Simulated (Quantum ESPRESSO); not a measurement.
**TiB2: 7 runs along one coordinate**

System: TiB2 (P6/mmm, 3 atoms in the cell).
Method: Kohn-Sham DFT of a periodic cell, r2SCAN, SG15 PBE 1.2, no spin polarisation (Quantum ESPRESSO 7.5).

The 7 runs differ only in the geometry, by an even scaling of the cell at fixed fractional positions. The structure derives from an entry of the Crystallography Open Database.

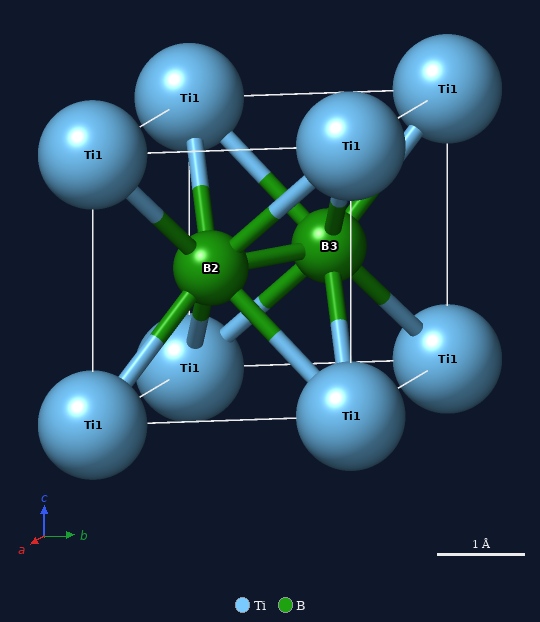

Figure 1. The structure of run 4 (ball-and-stick view of the cell of the calculation, seen slightly off an axis; atoms are numbered from 1 in the order of the input).

**Input of run 4**
```
&CONTROL
  calculation = 'scf'
  prefix = 'pwscf'
  outdir = './tmp'
  pseudo_dir = './pseudo'
  tstress = .true.
  disk_io = 'nowf'
/
&SYSTEM
  ibrav = 0
  nat = 3
  ntyp = 2
  ecutwfc = 70
  nbnd = 15
  input_dft = 'r2scan'
  occupations = 'smearing'
  smearing = 'fd'
  degauss = 0.00367493
  nosym = .true.
  nr1 = 36
  nr2 = 36
  nr3 = 36
/
&ELECTRONS
  conv_thr = 1d-08
  electron_maxstep = 120
  mixing_beta = 0.5
/
ATOMIC_SPECIES
Ti    47.8670 Ti_ONCV_PBE-1.2.upf
B     10.8100 B_ONCV_PBE-1.2.upf
CELL_PARAMETERS angstrom
   3.0292000000    0.0000000000    0.0000000000
  -1.5146000000    2.6233641531    0.0000000000
   0.0000000000    0.0000000000    3.2284000000
ATOMIC_POSITIONS crystal
Ti     0.0000000000    0.0000000000    0.0000000000
B      0.6666666667    0.3333333333    0.5000000000
B      0.3333333333    0.6666666667    0.5000000000
K_POINTS automatic
8 8 6 0 0 0
```

Command:
```bash
OMP_NUM_THREADS=1 mpirun -n 4 pw.x -nk 4 -in pw.in > pw.out
```

Run 5 differs from it as follows:
```diff
-   3.0292000000    0.0000000000    0.0000000000
-  -1.5146000000    2.6233641531    0.0000000000
-   0.0000000000    0.0000000000    3.2284000000
+   3.0492615118    0.0000000000    0.0000000000
+  -1.5246307559    2.6407379320    0.0000000000
+   0.0000000000    0.0000000000    3.2497807555
```

**Results, with one run withheld**

```csv
run,volume per atom (Å³),"free energy per atom, from the lowest run given (meV)",pressure (GPa)
1,8.039,18.53,15.04
2,8.210,5.98,8.57
3,8.381,0.01,2.70
4,8.552,0.00,−2.62
5,8.723,?,?
6,8.894,15.72,−11.83
7,9.065,30.49,−15.81
```

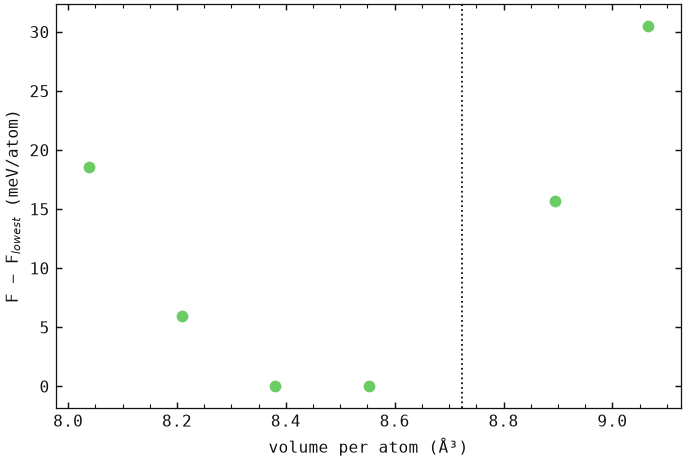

Figure 2. Free energy per atom of the runs given; the dotted line marks run 5.

Estimate the energy of run 5 from the others.

A cubic polynomial in V^(−2/3) (the Birch–Murnaghan form), fitted to the 6 runs given, misses them by under 0.01 meV per atom. With x = V^(−2/3) − 0.23989 Å⁻², it reads F = −0.5096 − 459.1 x + 2.7038e+05 x² − 99162 x³ (meV per atom). At run 5 it gives 5.41 meV per atom, and the run itself gives 5.40. The slope of the fit gives a pressure −dF/dV of −7.44 GPa there, and the run prints −7.45 GPa. The fit has its minimum at 8.466 Å³ per atom, where V d²F/dV² gives 263 GPa. Cell shape and fractional positions are held, so this is the stiffness under even scaling; the relaxed bulk modulus wasn't computed.

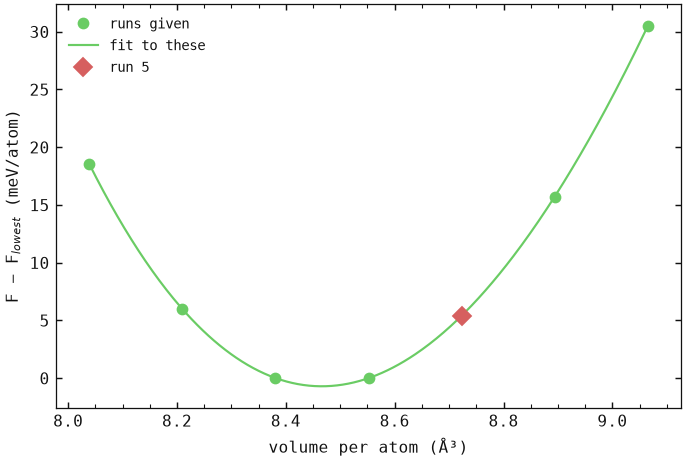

Figure 3. The fit and the withheld run.

**Some lines of the output (run 5)**
```
[...]
     total energy              =    -126.75276418 Ry
     total energy              =    -126.87150171 Ry
     total energy              =    -126.93631456 Ry
     total energy              =    -126.96428932 Ry
     total energy              =    -126.96496631 Ry
     total energy              =    -126.96499400 Ry
     total energy              =    -126.96499454 Ry
     total energy              =    -126.96499475 Ry
     total energy              =    -126.96499481 Ry
     the Fermi energy is    15.2413 ev
!    total energy              =    -126.96499481 Ry
     The total energy is F=E-TS. E is the sum of the following terms:
     Computing stress (Cartesian axis) and pressure
          total   stress  (Ry/bohr**3)                   (kbar)     P=      -74.48
```

Notes: Further notes kept with the run: potentials made for another functional. Points of doubt noted for this run: coarse mesh; potentials made for another functional.

Run times: 7 timed runs behind this (r2SCAN single point; inputs of 3 atoms) needed 79 to 95 s of wall time each (median 94 s), on 4 MPI ranks of Arm Neoverse V1. The hosts were shared with other jobs.
